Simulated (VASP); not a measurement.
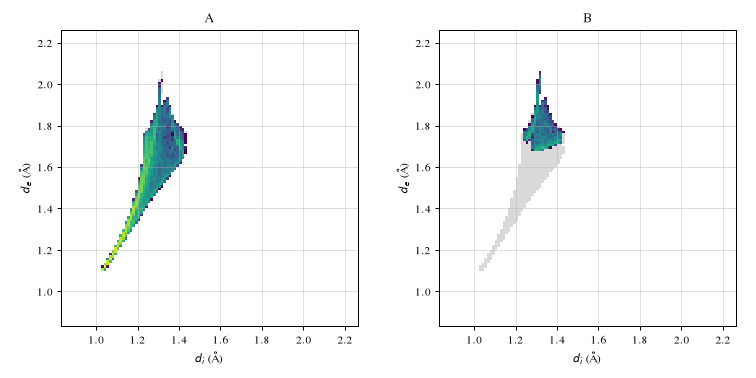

Fingerprint plots of the Hirshfeld surface computed for one O2 unit (covalently bonded non-metal atoms) in ZnO₂ in space group Pa-3, each panel colouring one kind of contact over the whole plot in grey. The kinds are O···O, O···Zn, in shuffled order.

The surface is where the fragment's share of the procrystal density (the sum of the densities of spherically averaged neutral Hartree-Fock atoms) equals one half. d_i and d_e are the distances from the surface to the nearest nucleus inside and outside.

The cell is taken from a cell listed in the Materials Project, as set up for an electronic-structure calculation.

```
Zn O
1.0
     4.95733    0.00000    0.00000
     0.00000    4.95733    0.00000
     0.00000    0.00000    4.95733
Zn O
4 8
Direct
  0.00000 0.00000 0.00000
  0.50000 0.00000 0.50000
  0.50000 0.50000 0.00000
  0.00000 0.50000 0.50000
  0.58742 0.91258 0.08742
  0.91258 0.08742 0.58742
  0.08742 0.58742 0.91258
  0.41258 0.41258 0.41258
  0.58742 0.58742 0.58742
  0.91258 0.41258 0.08742
  0.08742 0.91258 0.41258
  0.41258 0.08742 0.91258
```

Q: Which panel shows which contact, and what share of the surface does each take?

A: A: O···Zn, 88 % of the area, smallest d_i + d_e about 2.1 Å. B: O···O, 12 % of the area, smallest d_i + d_e about 3.0 Å.

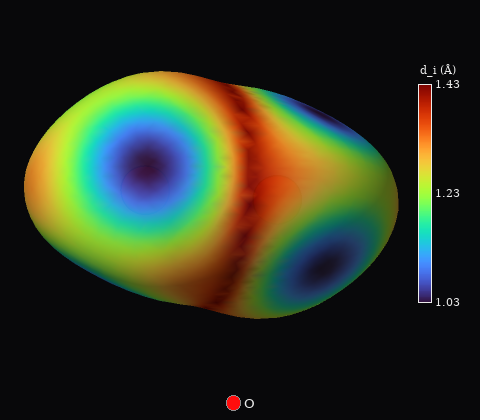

Hirshfeld surface computed for one O2 unit (covalently bonded non-metal atoms) in ZnO2 (Pa-3, No. 205), coloured by d_i.

Time and hardware: the PBE single point behind this (12 atoms in its input) took 6 min of wall time on one MPI rank of AMD EPYC 7571. The command was `mpirun -np 1 vasp_std > vasp.out`. The host was shared with other jobs, which can slow a run.
